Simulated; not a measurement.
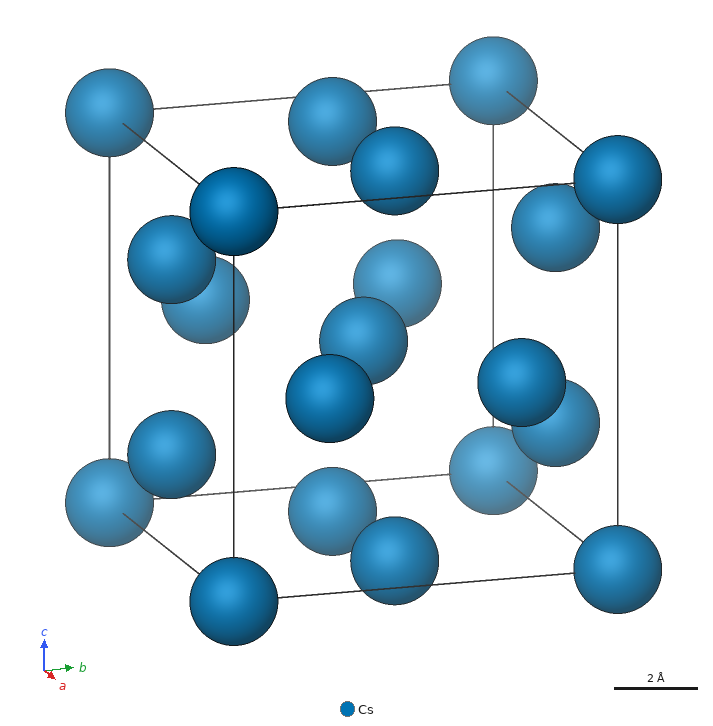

An orthographic spheres-only view of the structure, slightly off an axis. The conventional unit cell is outlined; an atom on or near a face, edge or corner is repeated at each equivalent position.

Edges and angles: a = 9.82 Å, b = 9.82 Å, c = 9.82 Å, α = 90.00°, β = 90.00°, γ = 90.00°.

Q: Determine the atoms per cell.

A: 8 (caesium), counting shared atoms by their share.

Q: Which space group does it belong to?

A: Pm-3n (No. 223), with Cs on 6d and Cs on 2a.

Q: To which structure type does it belong?

A: Β-tungsten (A15) type.

Origin of the cell: a structure listed in the Materials Project. The structure drawn was relaxed with DFT PBE, scalar-relativistic, plane waves, PAW.

Time and hardware: the PBE cell relaxation behind this (8 atoms in its input) took 1.8 min on one thread (processor not recorded). The program was a development build.
